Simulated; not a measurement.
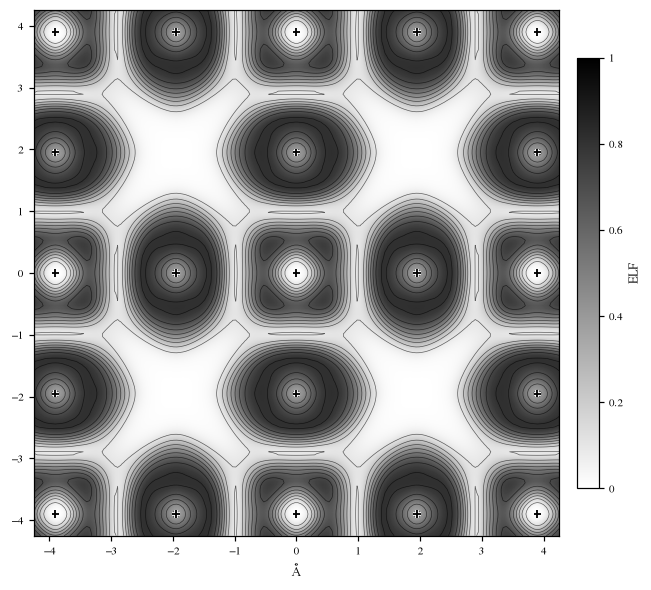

The ELF on a plane through atoms (crosses mark nuclei in the plane).

Computed with Kohn-Sham DFT of a periodic cell, PBE0, built-in PAW.

Candidates:
A. TaF₃, a = 3.90 Å, b = 3.90 Å, c = 3.90 Å, α = 90.00°, β = 90.00°, γ = 90.00°. Space group Pm-3m; computed pressure about 22 GPa in this cell.
B. MnRh, a = 3.04 Å, b = 3.04 Å, c = 3.04 Å, α = 90.00°, β = 90.00°, γ = 90.00°. Space group Pm-3m; spin-polarised.
C. Ta₂N, a = 3.11 Å, b = 3.11 Å, c = 4.87 Å, α = 90.00°, β = 90.00°, γ = 120.00°. Space group P-3m1; a cell that goes back to a database of computed crystals (as listed there, or changed since), not necessarily the ambient phase; not relaxed (largest force 0.8 eV/Å); computed pressure about −7 GPa in this cell.

Which candidate gave the map?

Answer. Candidate A: TaF₃ on the (100) plane of the conventional cell, which holds Ta and F. Ta–F (1.95 Å): the ELF peaks at about 0.80 in the valence shell of F, 0.5 Å from its nucleus, and drops to about 0.10 between the two atoms (no shared electron pair shows on this line).

Cost: 3 timed runs behind this (inputs of 2 to 4 atoms) took 11 to 74 s of wall time each, on 2 threads of various AMD EPYC, Arm Neoverse and Intel Xeon processors, plus one NVIDIA H100 GPU for one of the runs. The hosts were shared with other jobs. The program was a development build.
